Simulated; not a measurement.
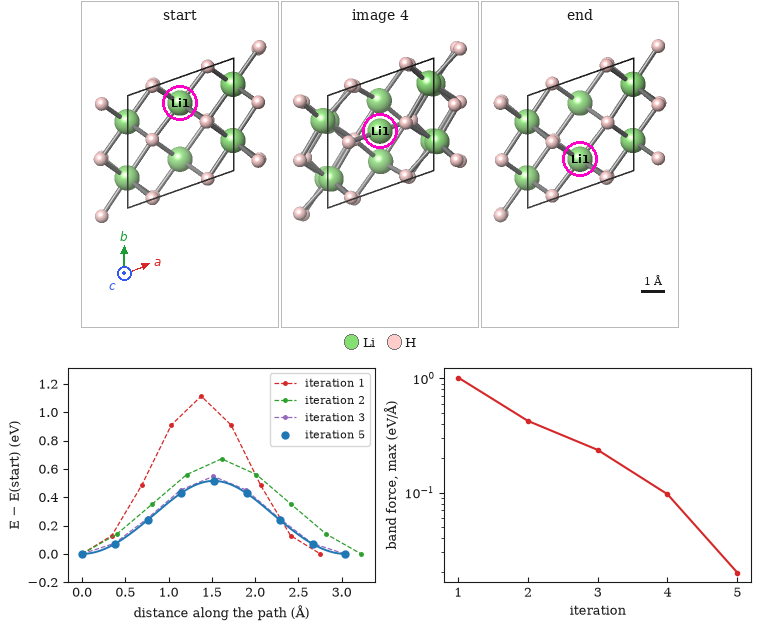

NEB run on a defect cell of composition Li7H8 (cell charge −1) with a Li vacancy (15 atoms in the cell). Images are numbered from 0 (start) to 8 (end). The plot follows the band through its iterations. The picture is a ball-and-stick view of the reduced simulation cell (origin moved), seen along the c axis. The moving atom is ringed, with any periodic copies. Lengths and directions refer to the drawn axes. Bonds to atoms that aren't drawn are left out.

The calculation used DFT PBE, scalar-relativistic, plane waves, PAW. Run with plane-wave cutoff 420 eV; k-point mesh 4 × 4 × 4; Gaussian smearing 0.05 eV; 7 movable images; climbing image; force threshold 0.05 eV/Å; iteration limit 60.

**How did the profile develop, and is the result final?**

The run is converged, with reservations. The band converged in 5 iterations. The largest component of the band force went from 1 to 0.02 eV/Å. The climbing image converged on the top of the path. Its curvatures weren't checked. The first iteration put the highest image at 1.11 eV. The two ends have the same energy, and the highest point, image 4, lies 0.52 eV above the start.

Limits of the set-up: the periodic images lie only 5.7 Å apart, so the values are limited by the cell's size; the cell is charged, on a uniform background, and energies carry no finite-size correction.

The run took 93 s on 4 threads of Arm Neoverse V1, with other jobs on the host, peak memory 1 GiB.
